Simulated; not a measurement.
**What a change does: geometry relaxation on AlRu**

System: AlRu (Pm-3m, 2 atoms in the cell).
Method of the first run: Kohn-Sham DFT of a periodic cell, BLYP, built-in PAW, no spin polarisation.

The structure derives from an entry of the Crystallography Open Database. Text and figures count atoms from 1; the logs count them from 0 in places.

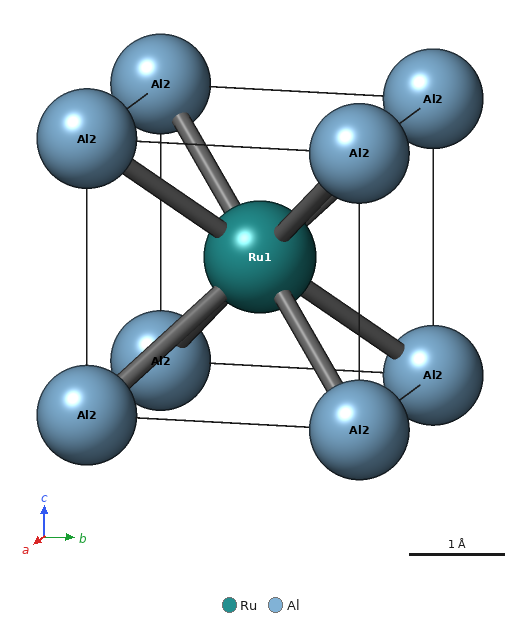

Figure 1. The structure as given in the input (ball-and-stick view of the cell of the calculation, seen slightly off an axis; atoms are numbered from 1 in the order of the input).

## The input, the first run
```yaml
crystal:
  lattice:
    - [2.9916, 0.0, 0.0]
    - [0.0, 2.9916, 0.0]
    - [0.0, 0.0, 2.9916]
  atoms:
    - { symbol: Ru, position: [0.5, 0.5, 0.5] }
    - { symbol: Al, position: [0.0, 0.0, 0.0] }
hamiltonian:
  xc: blyp
  pseudopotentials: { kind: paw }
kpoints:
  mp_grid: { grid: [9, 9, 9] }
scf:
  occupations: { method: fermi_dirac, width: 0.05 }
output:
  forces: true
  stress: true
  eigenvalues: true
relax:
  f_tol: 0.01
  max_steps: 40
  cell: { stress_tol: 0.05 }
```

Command:
```bash
dft run input.yaml --threads 2 --pin off --max-ram 5632MiB --backend cpu --events-out ev --progress --plain --runs-dir out
```

Hardware: 2 threads of Arm Neoverse V1, 24 GiB of memory available, shared host.

## Output, shortened to warnings, some set-up lines, iterations and results (the first run)
```
Basis set: ecut = 420 eV, 485 PW (Γ), exchange–correlation on 40×40×40 points (8 copies of the dense FFT grid, shifted against one another)
Symmetry: 48 space group operations
k-points: 35 of 729
Initial density: superposition of atomic densities (neutral atoms: chi_scale 0, normalization atom), corrected by the library's trained network
[...]
SCF iter   1: F=—  HF=-6434.244151 eV  |F-HF|=—  |Δ(HF+E_count)|=         —  Δρ=1.16e-2  dr2=4.38e-2  ethr=1.77e-3  ⟨swp⟩=5.3  Hψ=2719  notcnv=0
SCF iter   2: F=—  HF=-6434.240411 eV  |F-HF|=—  |Δ(HF+E_count)|=   3.74e-3  Δρ=7.36e-3  dr2=1.96e-2  ethr=2.31e-4  ⟨swp⟩=1.3  Hψ=788  notcnv=0  defer=1
SCF iter   3: F=—  HF=-6434.237378 eV  |F-HF|=—  |Δ(HF+E_count)|=   3.03e-3  Δρ=9.42e-4  dr2=3.03e-4  ethr=1.03e-4  ⟨swp⟩=2.5  Hψ=825  notcnv=0  defer=1
SCF iter   4: F=—  HF=-6434.237340 eV  |F-HF|=—  |Δ(HF+E_count)|=   3.77e-5  Δρ=1.29e-4  dr2=1.77e-6  ethr=1.59e-6  ⟨swp⟩=2.1  Hψ=729  notcnv=0  defer=1
SCF iter   5: F=—  HF=-6434.237396 eV  |F-HF|=—  |Δ(HF+E_count)|=   5.59e-5  Δρ=2.48e-5  dr2=1.46e-7  ethr=9.30e-9  ⟨swp⟩=2.0  Hψ=688  notcnv=0  defer=1
[... 33 lines ...]
SCF iter   7: F=-6434.271232 eV  HF=-6434.271232 eV  |F-HF|=0.00e0  |Δ(HF+E_count)|=  3.64e-12  Δρ=3.14e-9  dr2=1.43e-15  ethr=1.00e-12  ⟨swp⟩=1.0  Hψ=490  notcnv=0
SCF iter   8: F=-6434.271232 eV  HF=-6434.271232 eV  |F-HF|=0.00e0  |Δ(HF+E_count)|=  1.82e-12  Δρ=2.29e-10  dr2=6.48e-18  ethr=1.00e-12  ⟨swp⟩=1.0  Hψ=490  notcnv=0
SCF iter   9: F=-6434.271232 eV  HF=-6434.271232 eV  |F-HF|=0.00e0  |Δ(HF+E_count)|=    0.00e0  Δρ=6.10e-11  dr2=3.58e-19  ethr=1.00e-12  ⟨swp⟩=2.0  Hψ=1154  notcnv=0
SCF 5 converged in 9 iterations: F = -6434.271232 eV  dr2 = 3.58e-19
relax step   5: F+E_penalty+E_count = -6434.27123193 eV  Δ(F+E_penalty+E_count) = -5.955e-4 eV  max|allowed force component| = 2.978e-29 eV/Å  Δτ_max = 0.0000 Å  P = +0.029 …
basis re-selected at this cell: Δ(F+E_penalty+E_count) = -5.955e-4 eV, ΔP = +0.028 GPa vs the last step (what re-selecting the basis moved, of the pressure what is left beyond the Pulay correction that the steps carried, after the strain that the cell walked since its last selection, with what the …
SCF converged after 9 iterations
Free energy (F): -6434.271232 eV
Harris-Foulkes:  -6434.271232 eV  (|F-HF|=0.00e0)
Internal energy: -6434.254027 eV  (E = F + TS)
E sigma→0 (E₀):  -6434.262630 eV
Entropy (-TS):   -0.017205 eV (-8.602 meV/atom)
Fermi energy:    15.699902 eV
--- Per-component energies (eV) ---
  E_band       = -124.366910
  E_kinetic    = 542.058582
  E_local      = -1845.114006  (includes V_loc(G=0)·N_el)
  E_nonlocal   = 354.881620
  E_hartree    = 656.790401
  E_xc         = -227.011230
  E_vxc        = -263.860876  (∫ρ·V_xc dr)
  E_paw        = -3950.814565  (= ΣΔE_a)
  E_vpaw       = -225.912815  (= ΣTr[D̂ρ^β])
  E_aug_tail   = -0.000217  (compensation charges beyond the density's cutoff)
  E_ewald      = -1965.145754
  E_core_change = 0.101142  (= ΣΔE_core)
  E_smearing   = -0.017205  (= −TS)
  E_closure    = -0.000000  (closes the sum)
  Σ components = -6434.271232   (vs F -6434.271232, Δ=0.00e0)
--- Forces (eV/Å), atoms counted from 1 ---
  atom   1  Ru     0.00000000     0.00000000    -0.00000000
  atom   2  Al    -0.00000000     0.00000000    -0.00000000
  max |Σ_I F_I| component: 5.82e-29 eV/Å
--- Stress (GPa, compression-positive) ---
        0.029402       0.000000      -0.000000
        0.000000       0.029402      -0.000000
       -0.000000       0.000000       0.029402
  P = ⅓ Tr σ = 0.0294 GPa (0.294 kbar)
--- Relaxed structure (4 steps of the walk, 4 accepted, 1 SCFs on fresh bases) ---
  F+E_penalty+E_count = -6434.27123193 eV   max|allowed force component| = 2.978e-29 eV/Å   (the final SCF, on the basis selected at the relaxed cell)
  cell:  # Å, volume = 28.0053 Å³
    - [3.036779736995014, -2.4515483250429185e-33, 4.81482486096809e-34]
    - [-2.258955330604195e-33, 3.036779736995014, -2.407412430484045e-34]
[...]
```

The second run used a changed input.

## The two runs side by side

| quantity | the first run | the second run |
| --- | --- | --- |
| outcome | converged | converged |
| free energy per atom (eV) | −3217.1356 | −3213.8472 |
| energy per atom, smearing taken to zero (eV) | −3217.1313 | −3213.8432 |
| gap on the mesh (eV) | 0.00 | 0.00 |
| pressure (GPa) | 0.03 | 0.00 |
| volume per atom (Å³) | 14.00 | 13.79 |
| largest force (eV/Å) | 0.000 | 0.000 |
| SCF iterations | 33 | 31 |
| irreducible k-points | 35 | 35 |
| wall time (shared host) | 3 s | 3 s |

What was changed in the input?

The change (lines with − go, lines with + come):
```diff
-  xc: blyp
+  xc: rpbe
```

The total energies belong to different methods, so their difference says nothing on which is more stable or more accurate. The volume per atom goes from 14.00 to 13.79 Å³. The functional changes from BLYP to RPBE. The SCF takes 31 iterations over all geometry steps against 33.

## Output, shortened to warnings, some set-up lines, iterations and results (the second run)
```
Basis set: ecut = 420 eV, 485 PW (Γ), exchange–correlation on 40×40×40 points (8 copies of the dense FFT grid, shifted against one another)
Symmetry: 48 space group operations
k-points: 35 of 729
Initial density: superposition of atomic densities (neutral atoms: chi_scale 0, normalization atom), corrected by the library's trained network
[...]
SCF iter   1: F=—  HF=-6427.680512 eV  |F-HF|=—  |Δ(HF+E_count)|=         —  Δρ=5.75e-3  dr2=2.96e-3  ethr=1.77e-3  ⟨swp⟩=5.1  Hψ=2633  notcnv=0
SCF iter   2: F=—  HF=-6427.679933 eV  |F-HF|=—  |Δ(HF+E_count)|=   5.79e-4  Δρ=3.19e-3  dr2=1.01e-3  ethr=1.56e-5  ⟨swp⟩=2.1  Hψ=876  notcnv=0
SCF iter   3: F=—  HF=-6427.679739 eV  |F-HF|=—  |Δ(HF+E_count)|=   1.94e-4  Δρ=2.31e-4  dr2=7.73e-6  ethr=5.34e-6  ⟨swp⟩=2.0  Hψ=676  notcnv=0
SCF iter   4: F=—  HF=-6427.679594 eV  |F-HF|=—  |Δ(HF+E_count)|=   1.45e-4  Δρ=9.50e-5  dr2=2.22e-6  ethr=4.07e-8  ⟨swp⟩=2.3  Hψ=721  notcnv=0
SCF iter   5: F=-6427.679593 eV  HF=-6427.679593 eV  |F-HF|=3.70e-8  |Δ(HF+E_count)|=   4.13e-7  Δρ=1.38e-5  dr2=4.51e-8  ethr=1.17e-8  ⟨swp⟩=2.3  Hψ=776  notcnv=0
[... 31 lines ...]
SCF iter   4: F=—  HF=-6427.694499 eV  |F-HF|=—  |Δ(HF+E_count)|=   1.12e-8  Δρ=9.23e-7  dr2=9.36e-11  ethr=8.14e-12  ⟨swp⟩=2.9  Hψ=846  notcnv=0
SCF iter   5: F=-6427.694499 eV  HF=-6427.694499 eV  |F-HF|=2.73e-12  |Δ(HF+E_count)|=  1.65e-10  Δρ=4.10e-8  dr2=2.44e-13  ethr=1.00e-12  ⟨swp⟩=1.0  Hψ=490  notcnv=0
SCF iter   6: F=-6427.694499 eV  HF=-6427.694499 eV  |F-HF|=0.00e0  |Δ(HF+E_count)|=  1.82e-12  Δρ=7.64e-9  dr2=3.45e-15  ethr=1.00e-12  ⟨swp⟩=3.0  Hψ=1784  notcnv=0
SCF 5 converged in 6 iterations: F = -6427.694499 eV  dr2 = 3.45e-15
relax step   5: F+E_penalty+E_count = -6427.69449872 eV  Δ(F+E_penalty+E_count) = -3.905e-4 eV  max|allowed force component| = 1.333e-29 eV/Å  Δτ_max = 0.0000 Å  P = +0.002 …
basis re-selected at this cell: Δ(F+E_penalty+E_count) = -3.905e-4 eV, ΔP = +0.001 GPa vs the last step (what re-selecting the basis moved, of the pressure what is left beyond the Pulay correction that the steps carried, after the strain that the cell walked since its last selection, with what the …
SCF converged after 6 iterations
Free energy (F): -6427.694499 eV
Harris-Foulkes:  -6427.694499 eV  (|F-HF|=0.00e0)
Internal energy: -6427.678305 eV  (E = F + TS)
E sigma→0 (E₀):  -6427.686402 eV
Entropy (-TS):   -0.016194 eV (-8.097 meV/atom)
Fermi energy:    15.562823 eV
--- Per-component energies (eV) ---
  E_band       = -128.082588
  E_kinetic    = 541.671592
  E_local      = -1825.038095  (includes V_loc(G=0)·N_el)
  E_nonlocal   = 353.097252
  E_hartree    = 648.863164
  E_xc         = -231.938487
  E_vxc        = -269.817566  (∫ρ·V_xc dr)
  E_paw        = -3938.923040  (= ΣΔE_a)
  E_vpaw       = -225.721942  (= ΣTr[D̂ρ^β])
  E_aug_tail   = -0.000157  (compensation charges beyond the density's cutoff)
  E_ewald      = -1975.293076
  E_core_change = -0.117458  (= ΣΔE_core)
  E_smearing   = -0.016194  (= −TS)
  E_closure    = 0.000000  (closes the sum)
  Σ components = -6427.694499   (vs F -6427.694499, Δ=0.00e0)
--- Forces (eV/Å), atoms counted from 1 ---
  atom   1  Ru    -0.00000000    -0.00000000    -0.00000000
  atom   2  Al     0.00000000    -0.00000000    -0.00000000
  max |Σ_I F_I| component: 2.59e-29 eV/Å
--- Stress (GPa, compression-positive) ---
        0.001810      -0.000000       0.000000
       -0.000000       0.001810       0.000000
        0.000000       0.000000       0.001810
  P = ⅓ Tr σ = 0.0018 GPa (0.018 kbar)
--- Relaxed structure (4 steps of the walk, 4 accepted, 1 SCFs on fresh bases) ---
  F+E_penalty+E_count = -6427.69449872 eV   max|allowed force component| = 1.333e-29 eV/Å   (the final SCF, on the basis selected at the relaxed cell)
  cell:  # Å, volume = 27.5759 Å³
    - [3.0211794287482014, 8.024708101613483e-34, 6.419766481290786e-35]
    - [5.456801509097168e-34, 3.0211794287482014, 2.888894916580854e-34]
    - [0.0, 2.888894916580854e-34, 3.0211794287482014]
  atoms:
[...]
```

For both runs: Points of doubt noted for this run: forces on files of another functional.
